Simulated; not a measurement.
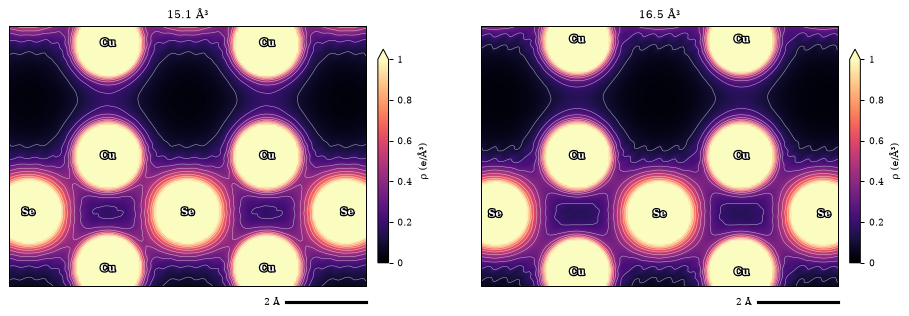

Cu2Se. The valence charge density (pseudo) of cells scaled evenly to different volumes (given per atom above each panel), on the (101̄) plane of each (indices in the axes of the cell below), at one length scale and on one colour scale.

A structure from a database of computed crystals, not necessarily the ambient phase; computed without spin polarisation.

Level of theory: DFT PBE, scalar-relativistic, plane waves, PAW.

The largest cell:

```
Cu Se
1.0
     0.00000    2.91687    2.91687
     2.91687    0.00000    2.91687
     2.91687    2.91687    0.00000
Cu Se
2 1
Direct
  0.75000 0.75000 0.75000
  0.25000 0.25000 0.25000
  0.00000 0.00000 0.00000
```

| volume (Å³/atom) | Cu–Se contact in the plane (Å) | ρ at its midpoint (e/Å³) | pressure (GPa) | 
| --- | --- | --- | --- |
| 15.06 | 2.448 | 0.432 | 9.8 | 
| 16.05 | 2.501 | ? | ? | 
| 16.54 | 2.526 | 0.374 | 0.0 | 

What values belong in the row with question marks?

Over the known rows ln ρ falls by 1.85 per Å of Cu–Se distance (the line through the two), which gives 0.392 e/Å³ at 2.501 Å; the calculation gives 0.391 e/Å³. For the pressure, a straight line in volume between the neighbouring rows gives 3.2 GPa; the calculation gives 2.7, lower because pressure rises ever faster on compression.

Run times: 3 timed runs behind this (PBE single point; inputs of 3 atoms) took 3.9 to 26 s of wall time each, on one thread of Intel Xeon 6975P-C (Granite Rapids). Launch command: `dft run input.yaml --threads 1 --pin off --max-ram 2560MiB --backend cpu --events-out ev --progress --plain --runs-dir out`. The hosts were shared with other jobs. The program was a development build.
